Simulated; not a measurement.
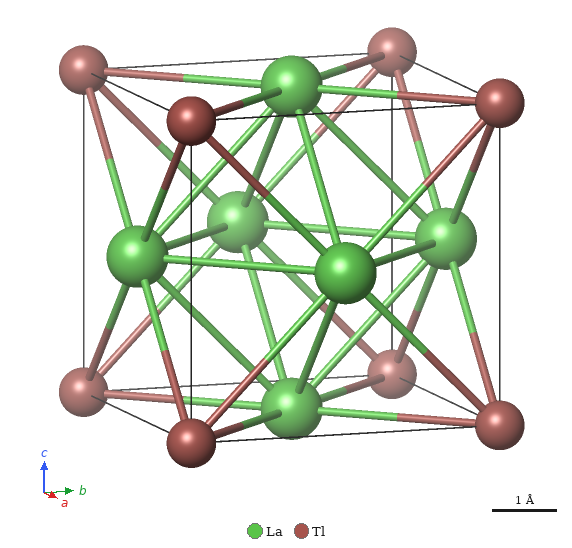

Crystal structure, ball-and-stick style, seen slightly off an axis. The wireframe shows the conventional unit cell. Cell: a = 5.16 Å, b = 5.16 Å, c = 5.16 Å, α = 90.00°, β = 90.00°, γ = 90.00°.

Where the cell comes from: a structure as deposited in the Crystallography Open Database, scaled to 102.0 % of the listed volume. No relaxation was applied. It was run through an electronic-structure code as a DFT input.

What is this?

Answer. The solid is La$_{3}$Tl. Its lattice is primitive cubic, its space group Pm-3m (No. 221). Type of structure: Cu₃Au (L1₂) type. It has 4 atoms to the cell (3 La, 1 Tl). Around each La lie eight La and four Tl in a cuboctahedral arrangement (about 3.7 Å to La, 3.7 Å to Tl). Tl bonds to twelve La in a cuboctahedral arrangement at about 3.7 Å. The bonds build a three-dimensional framework.

The calculation used DFT, PAW plane waves, PBE, spin-orbit, with a basis cut at 420 eV, k-point mesh 7×7×7, Gaussian smearing of 0.11 eV, no moments seeded, so the run stays non-magnetic, spinor wavefunctions.

Classify it as metallic or gapped, with the value.

Answer. No gap: in this calculation bands cross the Fermi level.

How charged are the atoms, by the Bader scheme?

Answer. La +0.51 e; Tl -1.52 e.

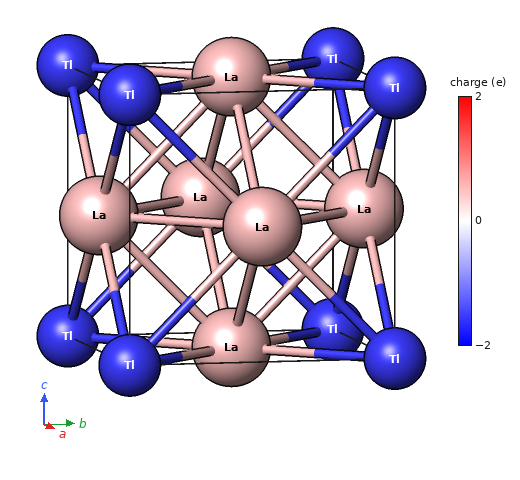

The atoms coloured by those charges. The run's cell of 4 atoms is drawn.

Is this an equilibrium geometry for the method given?

Answer. No. All forces vanish to within 0.01 eV/Å. The pressure is -1.8 GPa, so the cell would contract.

The run behind this (4 atoms in its input) took 2.6 min (wall time) on 2 threads of Arm Neoverse N1, with a peak memory of 1 GiB. Command: `dft run input.yaml --threads 2 --pin off --max-ram 5120MiB --backend cpu --events-out ev --progress --plain --runs-dir out`. The host was shared, so the time is rough. The program was a development build.
